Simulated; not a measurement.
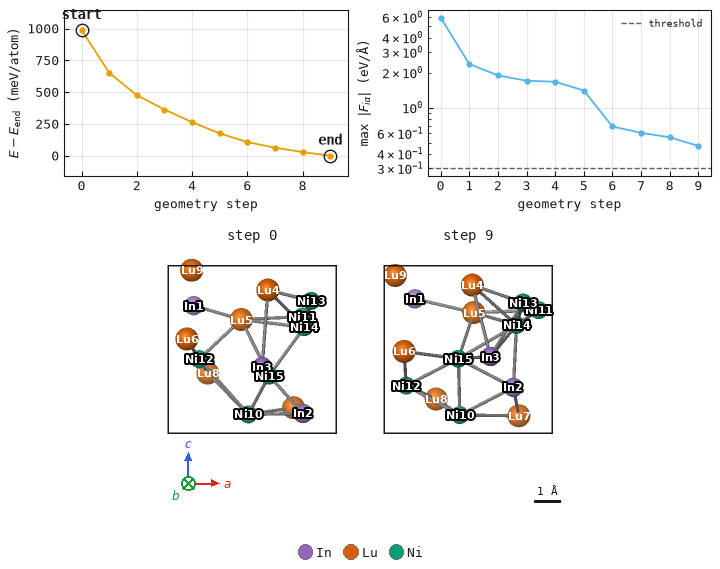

First and last geometry of a relaxation of an amorphous cell of composition Lu₂InNi₂ (coarse preliminary run), with the history of the run. The picture is a ball-and-stick view of the cell of the calculation, seen along the b axis.

The calculation used DFT PBEsol, scalar-relativistic, plane waves, PAW.

The input:
```yaml
crystal:
  lattice:
    - [6.70576663, 0.0, 0.0]
    - [0.0, 6.70576663, 0.0]
    - [0.0, 0.0, 6.70576663]
  atoms:
    - { symbol: In, position: [0.1510366052, 0.8637672808, 0.7613191591] }
    - { symbol: In, position: [0.8020030679, 0.4113048908, 0.1189236871] }
    - { symbol: In, position: [0.5589054389, 0.065673902, 0.3976722935] }
    - { symbol: Lu, position: [0.5928165438, 0.2080978451, 0.8543738361] }
    - { symbol: Lu, position: [0.4344236308, 0.6295473371, 0.6786551522] }
    - { symbol: Lu, position: [0.1101241377, 0.3009848718, 0.5626041959] }
    - { symbol: Lu, position: [0.7457447842, 0.8593260904, 0.1532630021] }
    - { symbol: Lu, position: [0.2346070867, 0.9038031383, 0.3593683598] }
    - { symbol: Lu, position: [0.1388571997, 0.333421015, 0.9720895] }
    - { symbol: Ni, position: [0.4767665916, 0.6412306353, 0.1132769528] }
    - { symbol: Ni, position: [0.7975266172, 0.7268297847, 0.6961831647] }
    - { symbol: Ni, position: [0.1829769817, 0.5779562471, 0.4428338335] }
    - { symbol: Ni, position: [0.8501498627, 0.0487180512, 0.7894823029] }
    - { symbol: Ni, position: [0.8091453414, 0.4428915973, 0.6327794458] }
    - { symbol: Ni, position: [0.5997444174, 0.4429965622, 0.3445565169] }
basis:
  ecutwfc: 420
kpoints:
  mp_grid: { grid: [1, 1, 1] }
hamiltonian:
  xc: pbesol
scf:
  occupations: { method: gaussian, width: 0.1 }
  convergence: { dr2_threshold: 0.0001 }
output:
  forces: true
  stress: false
  eigenvalues: true
relax:
  adjacent_minimum: "off"
  f_tol: 0.3
  max_steps: 10
```

Launched with:
```bash
dft run input.yaml --threads 8 --pin off --max-ram 14336MiB --backend cpu --events-out ev --progress --plain --runs-dir out
```

Did the run converge, and what did it change?

Answer. The relaxation stopped without meeting its thresholds, so the last structure isn't shown to be converged. It used up its limit of 10 steps. The atom that moves furthest is Ni15 (1.26 Å along [−3 0 2]). By element the largest moves are Ni 1.26 Å, Lu 1.15 Å, In 1.08 Å. The cell stays as it was. Some distances before and after: Lu5–Ni12 2.337 → 4.064 Å, In1–Lu8 2.766 → 4.110 Å, Lu9–Ni11 3.952 → 2.634 Å, In1–Lu8 (another image) 4.058 → 2.857 Å. New near contacts form, among them: In1–Lu4 (3.81 → 3.14 Å), In1–Lu8 (4.06 → 2.86 Å), In2–Lu6 (3.70 → 3.05 Å), In2–Ni12 (3.53 → 2.57 Å). Near contacts open, among them: Lu5–Ni12 (2.34 → 4.06 Å). Bond angles that change, for instance: In2–Ni15–Lu5 154.6° → 95.9°, In1–Ni11–Ni14 110.3° → 158.0°, In2–Ni15–Ni14 102.1° → 58.2°. The energy falls by 988 meV per atom in 9 geometry steps. The largest force component goes from 5.9 to 0.47 eV/Å. Cost: 17 s on 8 threads of Arm Neoverse V2 (shared host), peak memory 0.53 GiB.

Limits of the set-up: the k-point mesh may be coarse for a cell with partly filled bands; the periodic images lie only 6.7 Å apart, so the values are limited by the cell's size; an element that often carries a moment was run without spin polarisation.
